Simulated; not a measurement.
# Na (Im-3m): reference runs

How does Na come out in PBE? The cell is run as given and disturbed.

Program: an electronic-structure code. These are calculated values, not measurements. Logs are shortened: lines on timing, memory, paths and dates and some standing lists are left out, and cuts for length are marked.

### 1 The structure

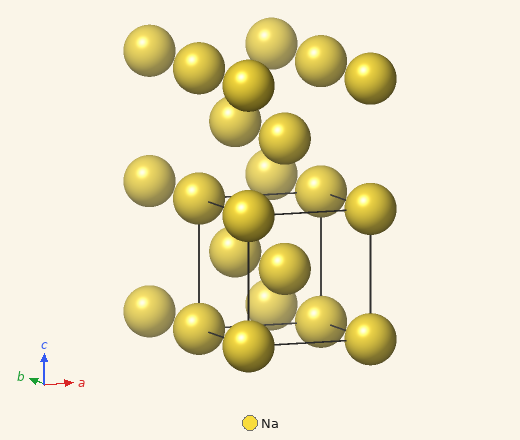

The structure, seen slightly off an axis (sodium yellow).

### 2 Single point, PBE

The input, input.yaml:

```yaml
crystal:
  lattice:
    - [-2.141, 2.141, 2.141]
    - [2.141, -2.141, 2.141]
    - [2.141, 2.141, -2.141]
  atoms:
    - { symbol: Na, position: [0.0, 0.0, 0.0] }
kpoints:
  mp_grid: { grid: [9, 9, 9] }
scf:
  occupations: { method: fermi_dirac, width: 0.05 }
hamiltonian:
  xc: pbe
  pseudopotentials: { kind: all_electron, lapw: { basis_error: 0.001 } }
output:
  forces: true
  stress: true
  eigenvalues: true
  populations: true
```

Potentials or basis: all-electron LAPW, scalar-relativistic.

The run is started by

```
$ dft run input.yaml --threads 1 --pin off --max-ram 2560MiB --backend cpu --events-out ev --progress --plain --runs-dir out
```

Standard output:

```text
Warning: RAYON_NUM_THREADS=1 ignored (pool sized by the plan → 1); use --threads N
Na: projections on atomic orbitals take those of the free atom 1s2 2s2 2p6 3s1, of charge +0.00 (hamiltonian.pseudopotentials.projection_atoms)
LAPW: plane waves up to 4.432 Å⁻¹, error target 1.0e-3 eV per atom; small_component_spin mean_spin; Na in spheres of 1.854 Å, 9 of its electrons in bands, Dirac shells [] (how accurate: hamiltonian.pseudopotentials.lapw.basis_error, Limitations)
Engine: dft, aarch64-unknown-linux-gnu
Pseudopotentials: kind: all_electron
Pseudopotential: Na, LAPW, valence charge 9, lapw/all_electron/scalar/gaussian/Na, Koelling and Harmon's equation, gaussian nucleus
Functional definition: PBE
  parameter kappa = 0.804
  parameter beta = 0.06672455060314922
  exchange = pbe_x(kappa = kappa, mu = beta*pi^2/3)
  correlation = pbe_c(beta = beta)
Crystal: 1 atoms, lattice volume = 39.256 Å³
Basis set: ecut = 74.84860006757161 eV, 55 PW (Γ), exchange–correlation at level 2
Bands: 9, of which v1, the nominal top of the filled ones, is band 5 counted from 1 (4 counted from 0)
Symmetry: 48 space group operations
Space group: Im-3m (ITA 229), of the structure as read, at distance tolerance 3.4e-5 Å
k-points: 35 of 729
Non-local potential: Na, projectors of the file, none
Initial density: superposition of atomic densities (chi_scale 0.1, normalization cell)
Initial wavefunctions: plane waves of lowest kinetic energy (no species holds an atomic orbital)
Functional: x = pbe(κ = 0.804, μ = 0.2195149727645171), c = pbe(β = 0.06672455060314922)
iter 1 solved again at ethr=2.24e-5 eV; its pass at ethr=1.00e-1 eV (dr2=2.02e-3 eV) is discarded
SCF iter   1: F=—  HF=-4420.076903 eV  |F-HF|=—  |Δ(HF+E_count)|=         —  Δρ=1.98e-3  dr2=2.02e-3  ethr=2.24e-5  ⟨swp⟩=3.8  Hψ=2579  notcnv=0
preconditioner: auto → none  [insulator: Δε(μ)=0.192 eV  Ē_g=7.590 eV  σ=0.050 eV  W_gap=0.75  n_scr=12 (ndim 8)  ℏωp=5.9 eV  f_vac=0.000  D(μ)=0.37/eV (n_scr^D=0)  ε∞_Penn≈1.6]
SCF iter   2: F=—  HF=-4420.076461 eV  |F-HF|=—  |Δ(HF+E_count)|=   4.42e-4  Δρ=9.96e-4  dr2=5.14e-4  ethr=2.24e-5  ⟨swp⟩=2.0  Hψ=913  notcnv=0
iter 3 solved again at ethr=4.83e-8 eV; its pass at ethr=5.71e-6 eV (dr2=4.35e-6 eV) is discarded
SCF iter   3: F=—  HF=-4420.076592 eV  |F-HF|=—  |Δ(HF+E_count)|=   1.31e-4  Δρ=9.13e-5  dr2=4.34e-6  ethr=4.83e-8  ⟨swp⟩=2.0  Hψ=1529  notcnv=0
SCF iter   4: F=—  HF=-4420.076547 eV  |F-HF|=—  |Δ(HF+E_count)|=   4.49e-5  Δρ=8.96e-6  dr2=4.25e-8  ethr=4.83e-8  ⟨swp⟩=2.0  Hψ=913  notcnv=0
SCF iter   5: F=-4420.076547 eV  HF=-4420.076547 eV  |F-HF|=2.10e-9  |Δ(HF+E_count)|=   4.90e-8  Δρ=1.15e-6  dr2=7.03e-10  ethr=4.72e-10  ⟨swp⟩=2.6  Hψ=934  notcnv=0
SCF 1 converged in 5 iterations: F = -4420.076547 eV  dr2 = 7.03e-10
SCF converged after 5 iterations
Free energy (F): -4420.076547 eV
Harris-Foulkes:  -4420.076547 eV  (|F-HF|=2.10e-9)
Internal energy: -4420.073263 eV  (E = F + TS)
E sigma→0 (E₀):  -4420.074905 eV
Entropy (-TS):   -0.003285 eV (-3.285 meV/atom)
Fermi energy:    1.351376 eV
--- Per-component energies (eV) ---
  E_band       = -244.840891
  E_kinetic    = 4422.703561
  E_xc         = -390.598668
  E_electrostatic = -8452.178155  (all electrons and nuclei)
  E_smearing   = -0.003285  (= −TS)
  E_closure    = -0.000000  (closes the sum)
  E_atoms      = -4418.770368  (free atoms, spherical and without spin; not in F)
  Σ components = -4420.076547   (vs F -4420.076547, Δ=0.00e0)
  Basis errors (estimates in eV, not in F): energy 2.8e-4 per atom: plane waves 2.8e-4 (1.4e-4 summed), levels above the bands 2.6e-69, relativity 7.1e-9, radial functions 3.3e-6, core shells 1.2e-17; eigenvalues (radial functions only) 3.8e-3; not estimated: angular momenta, meshes, grids; target (lapw.basis_error) 1.0e-3; muffin-tin radii Na 1.854 Å
--- Forces (eV/Å), atoms counted from 1 ---
  atom   1  Na    -0.00000000    -0.00000000    -0.00000000
  max |Σ_I F_I| component: 6.68e-33 eV/Å
--- Stress (GPa, compression-positive) ---
       -0.421688       0.000000       0.000000
        0.000000      -0.421688      -0.000000
        0.000000      -0.000000      -0.421688
  P = ⅓ Tr σ = -0.4217 GPa (-4.217 kbar)
--- Band table (eV; the first three rows and the last of 35) ---
  k-point 0: bands = ["-51.6808", "-23.5877", "-23.5877", "-23.5877", "-1.7930", "12.7285", "12.7285", "12.7285", "13.6966"]
  k-point 1: bands = ["-51.6806", "-23.5911", "-23.5888", "-23.5877", "-1.5845", "10.5541", "11.7125", "12.0105", "12.5050"]
  k-point 2: bands = ["-51.6802", "-23.5997", "-23.5918", "-23.5876", "-0.9636", "7.8179", "10.5697", "11.1145", "11.4236"]
  k-point 34: bands = ["-51.6781", "-23.6086", "-23.6081", "-23.6081", "4.4897", "5.8919", "6.1567", "6.1567", "7.0994"]
--- Löwdin populations: 1 site ---
  site symbol       q [e]
     0     Na     10.9591
  spilling = 0.003716 (of n_electrons = 11.000000)
```

populations.tsv:

```text
# site	symbol	l	j	q
# orbitals = lowdin
# n_electrons = 11.000000
# spilling = 0.003716
# projection_atom_Na: 1s2 2s2 2p6 3s1
0	Na	0_1S	-	1.999965
0	Na	0_2S	-	1.996020
0	Na	0_3S	-	0.963720
0	Na	1_2P	-	5.999420
```

Run time: 1.1 s. Hardware: 1 thread of Arm Neoverse V2, shared host; peak memory 0.18 GiB.

Results:

- Free energy: -4420.0765 eV
- Pressure: -0.4 GPa
- Band gap on the k mesh: none (metal or under the smearing width)

Levels at points of the mesh, in eV from the Fermi level:
```csv
k point,band 1,band 2,band 3,band 4,band 5,band 6,band 7,band 8,band 9
"(0.00, 0.00, 0.00)",-53.03,-24.94,-24.94,-24.94,-3.14,11.38,11.38,11.38,12.35
```

### 3 Single point, PBE (cell strained at random at fixed volume)

input.yaml, as its differences from that of step 2:

```diff
@@ -2,7 +2,7 @@
   lattice:
-    - [-2.141, 2.141, 2.141]
-    - [2.141, -2.141, 2.141]
-    - [2.141, 2.141, -2.141]
+    - [-2.057611, 2.143556, 2.199328]
+    - [2.108136, -2.083075, 2.189372]
+    - [2.092, 2.117464, -2.138847]
   atoms:
-    - { symbol: Na, position: [0.0, 0.0, 0.0] }
+    - { symbol: Na, position: [-0.001299, -0.000208, -0.005307] }
 kpoints:
```

Potentials or basis: all-electron LAPW, scalar-relativistic.

The run is started by

```
$ dft run input.yaml --threads 1 --pin off --max-ram 2560MiB --backend cpu --events-out ev --progress --plain --runs-dir out
```

Standard output:

```text
Warning: RAYON_NUM_THREADS=1 ignored (pool sized by the plan → 1); use --threads N
Na: projections on atomic orbitals take those of the free atom 1s2 2s2 2p6 3s1, of charge +0.00 (hamiltonian.pseudopotentials.projection_atoms)
LAPW: plane waves up to 4.513 Å⁻¹, error target 1.0e-3 eV per atom; small_component_spin mean_spin; Na in spheres of 1.833 Å, 9 of its electrons in bands, Dirac shells [] (how accurate: hamiltonian.pseudopotentials.lapw.basis_error, Limitations)
Engine: dft, aarch64-unknown-linux-gnu
Pseudopotentials: kind: all_electron
Pseudopotential: Na, LAPW, valence charge 9, lapw/all_electron/scalar/gaussian/Na, Koelling and Harmon's equation, gaussian nucleus
Functional definition: PBE
  parameter kappa = 0.804
  parameter beta = 0.06672455060314922
  exchange = pbe_x(kappa = kappa, mu = beta*pi^2/3)
  correlation = pbe_c(beta = beta)
Crystal: 1 atoms, lattice volume = 39.256 Å³
Basis set: ecut = 77.61166491388543 eV, 57 PW (Γ), exchange–correlation at level 2
Bands: 9, of which v1, the nominal top of the filled ones, is band 5 counted from 1 (4 counted from 0)
Symmetry: 2 space group operations
Space group: P-1 (ITA 2), of the structure as read, at distance tolerance 3.4e-5 Å
k-points: 365 of 729
Non-local potential: Na, projectors of the file, none
Initial density: superposition of atomic densities (chi_scale 0.1, normalization cell)
Initial wavefunctions: plane waves of lowest kinetic energy (no species holds an atomic orbital)
Functional: x = pbe(κ = 0.804, μ = 0.2195149727645171), c = pbe(β = 0.06672455060314922)
iter 1 solved again at ethr=2.49e-5 eV; its pass at ethr=1.00e-1 eV (dr2=2.24e-3 eV) is discarded
SCF iter   1: F=—  HF=-4420.075214 eV  |F-HF|=—  |Δ(HF+E_count)|=         —  Δρ=2.05e-3  dr2=2.24e-3  ethr=2.49e-5  ⟨swp⟩=4.0  Hψ=26700  notcnv=0
preconditioner: auto → Kerker (q_TF=auto, 2.134 Å⁻¹)  [metal: Δε(μ)=0.011 eV  Ē_g=7.583 eV  σ=0.050 eV  W_gap=0.05  n_scr=12 (ndim 8)  ℏωp=5.9 eV  f_vac=0.000  D(μ)=0.44/eV (n_scr^D=0)]
SCF iter   2: F=—  HF=-4420.074592 eV  |F-HF|=—  |Δ(HF+E_count)|=   6.21e-4  Δρ=1.41e-3  dr2=1.18e-3  ethr=2.49e-5  ⟨swp⟩=2.0  Hψ=9441  notcnv=0
SCF iter   3: F=—  HF=-4420.074774 eV  |F-HF|=—  |Δ(HF+E_count)|=   1.81e-4  Δρ=5.69e-4  dr2=2.40e-4  ethr=1.31e-5  ⟨swp⟩=2.0  Hψ=9441  notcnv=0
SCF iter   4: F=—  HF=-4420.074782 eV  |F-HF|=—  |Δ(HF+E_count)|=   8.20e-6  Δρ=3.34e-4  dr2=8.84e-5  ethr=2.67e-6  ⟨swp⟩=2.0  Hψ=9440  notcnv=0
iter 5 solved again at ethr=1.44e-8 eV; its pass at ethr=9.82e-7 eV (dr2=1.30e-6 eV) is discarded
SCF iter   5: F=—  HF=-4420.074838 eV  |F-HF|=—  |Δ(HF+E_count)|=   5.67e-5  Δρ=4.45e-5  dr2=1.30e-6  ethr=1.44e-8  ⟨swp⟩=2.0  Hψ=15912  notcnv=0
SCF iter   6: F=-4420.074839 eV  HF=-4420.074839 eV  |F-HF|=2.74e-8  |Δ(HF+E_count)|=   1.58e-7  Δρ=1.09e-5  dr2=5.12e-8  ethr=1.44e-8  ⟨swp⟩=2.0  Hψ=9440  notcnv=0
SCF 1 converged in 6 iterations: F = -4420.074839 eV  dr2 = 5.12e-8
SCF converged after 6 iterations
Free energy (F): -4420.074839 eV
Harris-Foulkes:  -4420.074839 eV  (|F-HF|=2.74e-8)
Internal energy: -4420.071308 eV  (E = F + TS)
E sigma→0 (E₀):  -4420.073073 eV
Entropy (-TS):   -0.003531 eV (-3.531 meV/atom)
Fermi energy:    1.376471 eV
--- Per-component energies (eV) ---
  E_band       = -244.852924
  E_kinetic    = 4422.705741
  E_xc         = -390.598903
  E_electrostatic = -8452.178145  (all electrons and nuclei)
  E_smearing   = -0.003531  (= −TS)
  E_closure    = 0.000000  (closes the sum)
  E_atoms      = -4418.770368  (free atoms, spherical and without spin; not in F)
  Σ components = -4420.074839   (vs F -4420.074839, Δ=0.00e0)
  Basis errors (estimates in eV, not in F): energy 2.9e-4 per atom: plane waves 2.8e-4 (1.5e-4 summed), levels above the bands 2.1e-68, relativity 2.3e-9, radial functions 3.0e-6, core shells 1.2e-14; eigenvalues (radial functions only) 3.0e-3; not estimated: angular momenta, meshes, grids; target (lapw.basis_error) 1.0e-3; muffin-tin radii Na 1.833 Å
--- Forces (eV/Å), atoms counted from 1 ---
  atom   1  Na     0.00000000     0.00000000     0.00000000
  max |Σ_I F_I| component: 0.00e0 eV/Å
--- Stress (GPa, compression-positive) ---
       -0.386176      -0.089434      -0.146864
       -0.089434      -0.360820      -0.197679
       -0.146864      -0.197679      -0.496880
  P = ⅓ Tr σ = -0.4146 GPa (-4.146 kbar)
--- Band table (eV; the first three rows and the last of 365) ---
  k-point 0: bands = ["-51.6824", "-23.5895", "-23.5894", "-23.5888", "-1.7930", "12.3275", "12.6013", "13.0859", "13.5764"]
  k-point 1: bands = ["-51.6822", "-23.5926", "-23.5901", "-23.5894", "-1.5826", "10.6548", "11.3744", "11.8545", "12.3844"]
  k-point 2: bands = ["-51.6818", "-23.6011", "-23.5929", "-23.5896", "-0.9561", "7.9011", "10.2833", "10.9187", "11.2506"]
  k-point 364: bands = ["-51.6812", "-23.6119", "-23.5950", "-23.5924", "0.4405", "5.3360", "7.4148", "8.4162", "14.3849"]
--- Löwdin populations: 1 site ---
  site symbol       q [e]
     0     Na     10.9579
  spilling = 0.003825 (of n_electrons = 11.000000)
```

It took 6.4 s on 1 thread of Arm Neoverse V2, shared host; peak memory 0.25 GiB.

Results:

```
Free energy            : -4420.0748 eV
Pressure               : -0.4 GPa
Band gap on the k mesh : none (metal or under the smearing width)
```

Stress tensor (GPa, compression positive):
```
-0.39 -0.09 -0.15
-0.09 -0.36 -0.20
-0.15 -0.20 -0.50
```

Levels at points of the mesh, in eV from the Fermi level:
```
           k point  band 3  band 4  band 5  band 6  band 7  band 8
(0.00, 0.00, 0.00)  -24.97  -24.97   -3.17   10.95   11.22   11.71
```
